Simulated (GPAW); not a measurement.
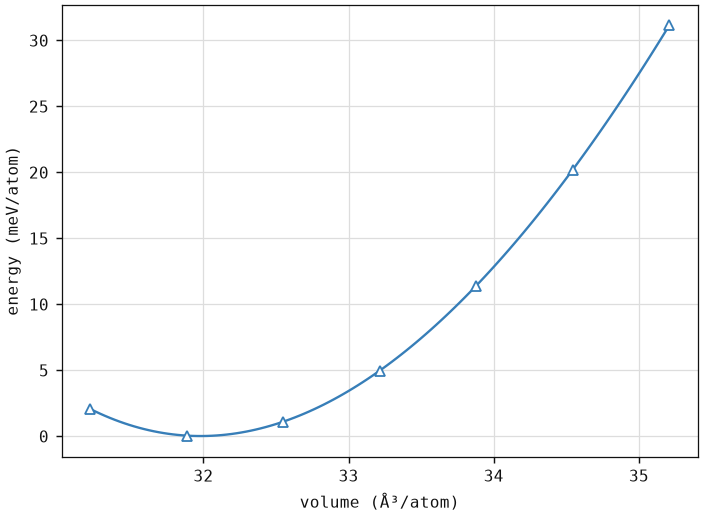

The picture above shows the energy against volume.

Calculation (GPAW 26.7.0): PAW DFT in plane waves, on a grid or in atomic orbitals, collinear spins; energies at scaled volumes of the given cell, shape and fractions fixed, counted from the fit's minimum, third-order Birch-Murnaghan fit. Level: PBE with D4, collinear spin.

For which of these solids was it computed?
A. Gd, Im-3m (No. 229)
B. YbAs, Fm-3m (No. 225)
C. TmSb, Fm-3m (No. 225)

Answer. A, Gd: energy from 0.02 meV/atom to 31.15 meV/atom, V0 31.98 Å³/atom, B0 35.2 GPa. The others give: YbAs, energy from 0.32 meV/atom to 40.37 meV/atom, V0 23.78 Å³/atom, B0 63 GPa; TmSb, energy from 0.13 meV/atom to 43.94 meV/atom, V0 29.43 Å³/atom, B0 48.9 GPa.

For Gd, limits of the calculation: compensation charges of f shells cut short.

For TmSb, limits of the calculation: compensation charges of f shells cut short; may lie on a higher state.

For YbAs, limits of the calculation: compensation charges of f shells cut short.

Run times: 3 timed runs behind this (PBE+D4 equation of state) took 3.2 to 13 min of wall time each, on one thread of various AMD EPYC, Arm Neoverse and Intel Xeon processors. The hosts were shared with other jobs, which can slow a run.
